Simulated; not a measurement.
**Run report: Co₂PtO₄, geometry relaxation (part 2 of 2)**

Continued. System: Co₂PtO₄ (slab, 7 atoms in the cell). Method: DFT PBEsol, scalar-relativistic, plane waves, PAW, no spin polarisation; cutoff 420 eV, 12×12×1 k-mesh, Gaussian smearing of 0.1 eV. The structure derives from a Materials Project entry. It belongs to a series of runs on one base structure; here: (0 0 1) slab, atoms relaxed.

Geometry of the input (Å; fractional positions):
```
2.8102  0.0000  0.0000
-1.4051  2.4337  0.0000
0.0000  0.0000  22.8253
O  0.0000  0.0000  0.3286
Co 0.3333  0.6667  0.3708
O  0.6667  0.3333  0.4130
Pt 0.6667  0.3333  0.5000
O  0.6667  0.3333  0.5870
Co 0.0000  0.0000  0.6292
O  0.3333  0.6667  0.6714
```

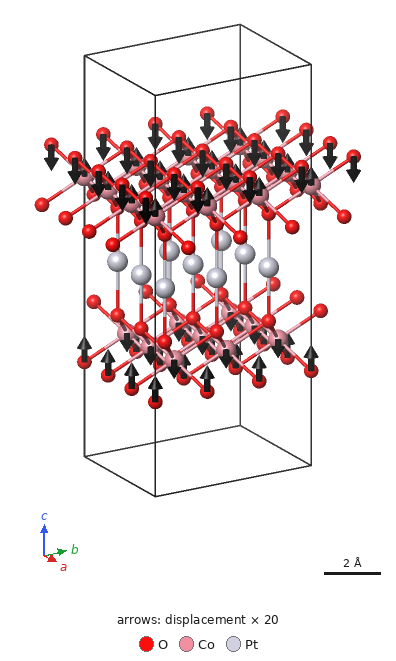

**Figure 1.** The starting structure with the displacements as black arrows, magnified 20 times (ball-and-stick view of the 3 × 3 repeat of the cell, with the vacuum cut short, with bonded neighbours outside it, seen slightly off an axis). After 4 geometry steps the energy has fallen by 18.0 meV per atom. Largest force component: 1.6 eV/Å at the start, 0.017 eV/Å at the end. The largest moves, 0.049 Å, are those of O1 and O7. Largest moves by element: O 0.049 Å, Co 0.035 Å. Pt stays in place. The cell doesn't change. Among the contacts that change: Co6–O7 1.887 → 1.845 Å, Co2–O3 1.887 → 1.904 Å. Among the angles that change: O5–Co6–O7 180.0° → 176.9°, O7–Co6–O7 96.3° → 99.2°, Co2–O1–Co2 96.3° → 99.2°. (Atoms are counted from 1 in the order of the input.)

```
WARN: The output density's exchange-correlation potential varies sharply where the density is thin. Do not read a vacuum level from v_tot or v_xc, or from such a field of the output density. On a cell that repeats whose density bears no net charge and no dipole along the vacuum's axis use v_es (v_loc + v_h of the components); under efield.dipole_correction with no amplitude use v_es + v_field, which holds any external_charges[].barrier, or the levels of the report's work_function block, which leave it out; under a non-zero efield.amplitude the vacuum is tilted and has no level; on a cell that repeats and bears such a dipole with no correction it is tilted too, and efield.dipole_correction with no amplitude gives each side of its ramp a level where efield: is served; in a cell that repeats whose density bears a net charge (total_charge, or a fill off its count) it is curved and has none; of a slab under crystal.periodic whose density bears no net charge use v_es, which has a level on each side, short of where the two are joined; of another it falls or rises all the way out and has none; of a slab beside external_charges read slab_vacuum_level instead, which it has where they leave it neutral. The grid or the basis barely resolves most such structure, and the values can differ between equally converged runs; as a rule a tighter scf.convergence.dr2_threshold does not remove it. Where the density itself ripples (under the LDA too) a higher basis.ecutwfc lessens it. The files hold the spikes' plane waves up to the density's cutoff. Files: v_tot_of_output_density and the like, and their columns of v_z.tsv (output.write_potential); v_xc_of_output_density and the like, and their columns of v_comp_z.tsv (output.write_potential_components). Measured: with its Gaussian average of σ = 0.25 Å subtracted twice, the exchange-correlation potential is over 0.1 eV at 248 of the grid points where the equally averaged density (valence and model cores) is under 1e-3 e/Å³, and 0.327 eV at the most among them, at an averaged density of 9.4e-7 e/Å³. The input density's (outcome.potential() and, of a run that writes arrays, v_tot and v_xc) is over 0.1 eV, so measured, at 3087 points of its own thin density, 0.205 eV at the most. See output.write_potential in the manual, Limitations
SCF converged after 2 iterations
Free energy (F): -24809.445197 eV
Harris-Foulkes:  -24809.445197 eV  (|F-HF|=2.66e-7)
Internal energy: -24809.408046 eV  (E = F + TS)
E sigma→0 (E₀):  -24809.426621 eV
Entropy (-TS):   -0.037151 eV (-5.307 meV/atom)
Fermi energy:    1.905116 eV
Dipole field:    D = -0.000013 V/Å  (p = -0.000011 e·Å, saw-weighted, corrected)
Work function:   Φ+ = 7.2480 eV   Φ− = 7.2477 eV
Levels:          The Fermi level and band energies are counted from a zero that moves with the ramp; work functions are not
--- Per-component energies (eV) ---
  E_band       = -1766.257805
  E_kinetic    = 2235.513954
  E_local      = -113003.205743  (includes V_loc(G=0)·N_el)
  E_nonlocal   = 1304.298573
  E_hartree    = 55083.866777
  E_xc         = -863.726221
  E_vxc        = -1080.868106  (∫ρ·V_xc dr)
  E_paw        = -12880.987149  (= ΣΔE_a)
  E_vpaw       = -1389.708723  (= ΣTr[D̂ρ^β])
  E_aug_tail   = 0.009508  (compensation charges beyond the density's cutoff)
  E_efield     = 0.000000  (sawtooth field / dipole correction)
  E_vefield    = 0.000000  (∫n·V_field dr)
  E_ewald      = 43314.017283
  E_core_change = 0.804971  (= ΣΔE_core)
  E_smearing   = -0.037151  (= −TS)
  E_closure    = 0.000000  (closes the sum)
  Σ components = -24809.445197   (vs F -24809.445197, Δ=0.00e0)
--- Forces (eV/Å), atoms counted from 1 ---
  atom   1  O      0.00000000     0.00000000    -0.00933777
  atom   2  Co     0.00000000     0.00000000    -0.00632667
  atom   3  O     -0.00000000    -0.00000000     0.01668815
  atom   4  Pt     0.00000000     0.00000000     0.00006678
  atom   5  O      0.00000000     0.00000000    -0.01624671
  atom   6  Co    -0.00000000     0.00000000     0.00556956
  atom   7  O      0.00000000     0.00000000     0.00959498
  max |Σ_I F_I| component: 8.32e-6 eV/Å
--- Band table (eV; the first three rows and the last of 19) ---
  k-point 0: bands = ["-96.8878", "-93.2339", "-93.2338", "-56.6331", "-56.6331", "-56.6331", "-56.6331", "-56.6088", "-56.6088", "-51.3676", "-50.7611", "-50.7611", "-18.9212", "-18.7025", "-16.5498", "-16.3959", "-6.5256", "-5.2956", "-4.9899", "-4.1157", "-4.1157", "-4.0300", "-4.0300", "-1.9926", "-1.3948", "-1.3948", "-1.1483", "-1.0989", "-1.0989", "-0.4076", "-0.4076", "0.4902", "0.4902", "0.4924", "0.4924", "1.1965", "1.1965", "1.8598", "1.9393", "4.3651", "4.3651", "4.5240", "4.5240", "5.6625", "7.1604", "8.7335"]
  k-point 1: bands = ["-96.8866", "-93.2334", "-93.2333", "-56.6388", "-56.6388", "-56.6345", "-56.6344", "-56.6079", "-56.6079", "-51.3651", "-50.7819", "-50.7662", "-18.8392", "-18.6172", "-16.5372", "-16.3906", "-6.4805", "-5.1053", "-4.9801", "-4.1745", "-4.0738", "-4.0691", "-3.9774", "-1.8474", "-1.5467", "-1.5065", "-1.2570", "-1.2296", "-1.0270", "-0.8549", "-0.6880", "0.3792", "0.4681", "0.6738", "0.7519", "1.1335", "1.3034", "1.8982", "1.9943", "4.1375", "4.3068", "4.3162", "4.4666", "5.7530", "7.5896", "8.9116"]
  k-point 2: bands = ["-96.8834", "-93.2318", "-93.2318", "-56.6544", "-56.6544", "-56.6381", "-56.6381", "-56.6056", "-56.6055", "-51.3583", "-50.8384", "-50.7803", "-18.6093", "-18.3768", "-16.5026", "-16.3769", "-6.3896", "-5.0302", "-4.6575", "-4.1979", "-4.0387", "-3.9455", "-3.8340", "-2.4588", "-2.0389", "-1.6405", "-1.5904", "-1.4349", "-1.2057", "-0.6911", "-0.6685", "-0.0094", "0.4063", "0.8322", "1.0837", "1.1083", "1.5010", "1.9238", "2.0419", "3.6258", "3.8738", "4.1768", "4.3402", "5.9469", "8.6643", "9.4318"]
  k-point 18: bands = ["-96.8679", "-93.2247", "-93.2246", "-56.6935", "-56.6934", "-56.6909", "-56.6908", "-56.5941", "-56.5941", "-51.3257", "-50.9765", "-50.9765", "-17.4624", "-17.1320", "-16.2149", "-16.2148", "-5.7930", "-5.1874", "-5.1873", "-4.5389", "-4.5388", "-4.4406", "-3.7992", "-3.1666", "-2.3454", "-2.3453", "-1.7125", "-1.7125", "-1.2869", "-1.2869", "-0.3869", "-0.3869", "0.6998", "0.6998", "0.8736", "1.3333", "1.8421", "1.8421", "2.7489", "3.5237", "3.5239", "3.7413", "4.0208", "9.7686", "9.7686", "10.0547"]
--- Relaxed structure (5 steps of the walk, 5 accepted, 0 SCFs on fresh bases) ---
  F+E_penalty+E_count = -24809.44519725 eV   max|allowed force component| = 1.669e-2 eV/Å
  atoms:
    - { symbol: O, position: [-8.990780373982433e-17, 6.032713920772116e-18, 0.33073152338806167] }
    - { symbol: Co, position: [0.33333333333333315, 0.6666666666666666, 0.369241151333789] }
    - { symbol: O, position: [0.6666666666666665, 0.3333333333333332, 0.41291116039214903] }
    - { symbol: Pt, position: [0.6666666666666665, 0.3333333333333332, 0.4999996385140285] }
    - { symbol: O, position: [0.6666666666666665, 0.3333333333333332, 0.5870880896010537] }
    - { symbol: Co, position: [-9.06452462182182e-17, 5.8220160697930035e-18, 0.630759808745085] }
    - { symbol: O, position: [0.33333333333333315, 0.6666666666666666, 0.6692686280258326] }
```

Trajectory as extended XYZ (Å, eV, eV/Å), 5 frames, from step=1 to step=5
```
7
Lattice="2.8102 0.0000 0.0000 -1.4051 2.4337 0.0000 0.0000 0.0000 22.8253" Properties=species:S:1:pos:R:3:forces:R:3 step=1 energy=-24809.31908
O     0.0000    0.0000    7.5000    0.0000   0.0000   1.3238
Co    0.0000    1.6225    8.4632    0.0000   0.0000  -1.6421
O     1.4051    0.8112    9.4265    0.0000   0.0000   0.1766
Pt    1.4051    0.8112   11.4127    0.0000   0.0000   0.0000
O     1.4051    0.8112   13.3989    0.0000   0.0000  -0.1766
Co    0.0000    0.0000   14.3621    0.0000   0.0000   1.6421
O     0.0000    1.6225   15.3253    0.0000   0.0000  -1.3238
7
Lattice="2.8102 0.0000 0.0000 -1.4051 2.4337 0.0000 0.0000 0.0000 22.8253" Properties=species:S:1:pos:R:3:forces:R:3 step=2 energy=-24809.40346
O     0.0000    0.0000    7.5207    0.0000   0.0000   0.7593
Co    0.0000    1.6225    8.4467    0.0000   0.0000  -0.9921
O     1.4051    0.8112    9.4199    0.0000   0.0000   0.2353
Pt    1.4051    0.8112   11.4127    0.0000   0.0000   0.0000
O     1.4051    0.8112   13.4054    0.0000   0.0000  -0.2353
Co    0.0000    0.0000   14.3787    0.0000   0.0000   0.9921
O     0.0000    1.6225   15.3046    0.0000   0.0000  -0.7593
7
Lattice="2.8102 0.0000 0.0000 -1.4051 2.4337 0.0000 0.0000 0.0000 22.8253" Properties=species:S:1:pos:R:3:forces:R:3 step=3 energy=-24809.44465
O     0.0000    0.0000    7.5504    0.0000   0.0000  -0.0621
Co    0.0000    1.6225    8.4267    0.0000   0.0000   0.0199
O     1.4051    0.8112    9.4212    0.0000   0.0000   0.0962
Pt    1.4051    0.8112   11.4127    0.0000   0.0000   0.0000
O     1.4051    0.8112   13.4041    0.0000   0.0000  -0.0963
Co    0.0000    0.0000   14.3986    0.0000   0.0000  -0.0197
O     0.0000    1.6225   15.2749    0.0000   0.0000   0.0620
7
Lattice="2.8102 0.0000 0.0000 -1.4051 2.4337 0.0000 0.0000 0.0000 22.8253" Properties=species:S:1:pos:R:3:forces:R:3 step=4 energy=-24809.44520
O     0.0000    0.0000    7.5491    0.0000   0.0000  -0.0093
Co    0.0000    1.6225    8.4280    0.0000   0.0000  -0.0063
O     1.4051    0.8112    9.4248    0.0000   0.0000   0.0168
Pt    1.4051    0.8112   11.4127    0.0000   0.0000   0.0000
O     1.4051    0.8112   13.4005    0.0000   0.0000  -0.0164
Co    0.0000    0.0000   14.3973    0.0000   0.0000   0.0056
O     0.0000    1.6225   15.2763    0.0000   0.0000   0.0096
7
Lattice="2.8102 0.0000 0.0000 -1.4051 2.4337 0.0000 0.0000 0.0000 22.8253" Properties=species:S:1:pos:R:3:forces:R:3 step=5 energy=-24809.44520
O     0.0000    0.0000    7.5491    0.0000   0.0000  -0.0093
Co    0.0000    1.6225    8.4280    0.0000   0.0000  -0.0063
O     1.4051    0.8112    9.4248    0.0000   0.0000   0.0167
Pt    1.4051    0.8112   11.4127    0.0000   0.0000   0.0001
O     1.4051    0.8112   13.4005    0.0000   0.0000  -0.0162
Co    0.0000    0.0000   14.3973    0.0000   0.0000   0.0056
O     0.0000    1.6225   15.2763    0.0000   0.0000   0.0096
```

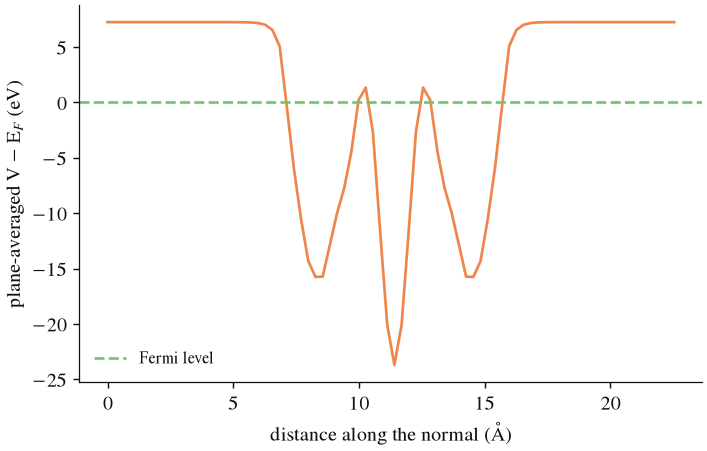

**Figure 2.** Plane average of the electrostatic potential energy of an electron across the cell, from the Fermi level. The vacuum level lies 7.25 eV above the Fermi level.

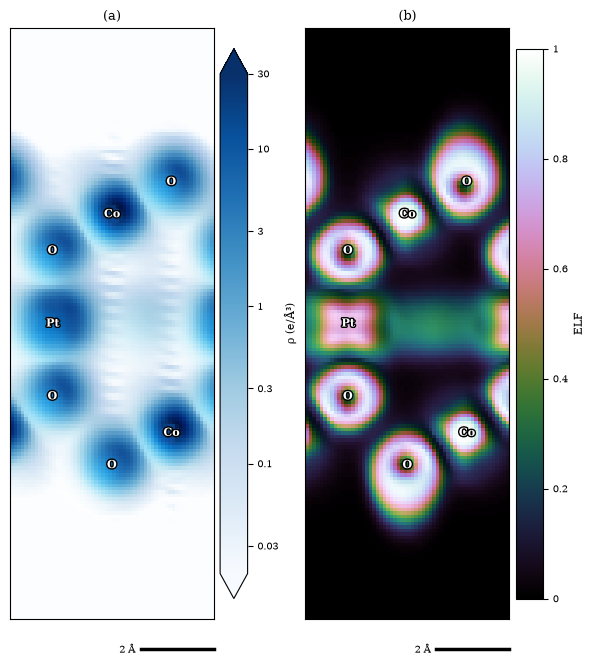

**Figure 3.** (a) valence charge density (pseudo); (b) electron localisation function on the (110) plane of the calculation cell, a cut from vacuum to vacuum. Atoms in the plane: O, Co and Pt. Co–O (1.85 Å): the density is about 0.9 e/Å³ at the midpoint; the ELF is about 0.25 at the midpoint (a polar contact without a shared pair, in a metal). Pt–O (1.99 Å): the density is about 0.93 e/Å³ at the midpoint; the ELF is about 0.20 at the midpoint; no shared pair; the contact is polar. Co–O (1.90 Å): ρ is about 0.73 e/Å³ halfway; the ELF is about 0.20 at the midpoint; a polar contact without a shared pair, in a metal. The density dies away to nearly zero in the vacuum. The strong features right at Co and Pt lie inside the PAW spheres (semicore, d or f shells) and say nothing about bonding. The plotted fields are those of the smooth pseudo-waves, so they aren't physical inside the PAW spheres.

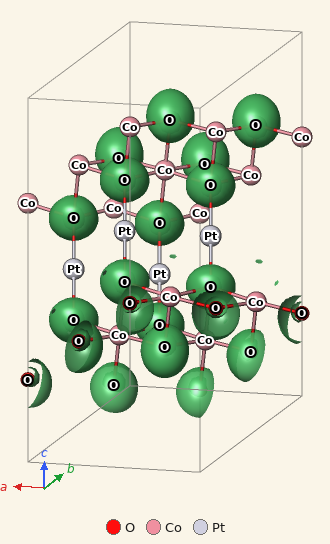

**Figure 4.** Isosurface of the ELF at 0.7 (green), seen at an oblique angle. Core shells and regions of very low density are left out. Sticks mark near contacts. Counts are for one cell; the picture repeats the cell along the surface. Profiles from the grid: Co–O (1.85 Å): the ELF is about 0.25 at the midpoint (a polar contact without a shared pair, in a metal). Pt–O (1.99 Å): the ELF is about 0.20 at the midpoint (no shared pair; the contact is polar).

Results in brief

```tsv
quantity	value
outcome	converged
electrons treated	76
free energy	−24809.4452 eV
work function, top face	7.25 eV
work function, bottom face	7.25 eV
Fermi energy	1.905 eV
gap on the k-point mesh	none (metallic)
final volume	156.11 Å³
work function (upper face)	7.25 eV
largest force (length of the vector) at the end	0.017 eV/Å
hardware	1 thread of AMD EPYC (Zen 3), 32 GiB of memory available, shared host
wall time	67 s
peak memory	0.5 GiB
```

Notes

The program warns: the exchange-correlation potential is rough where the density is thin. The run has no spin polarisation, so a magnetic state may lie lower. Spin–orbit coupling is left out, which matters for Pt.
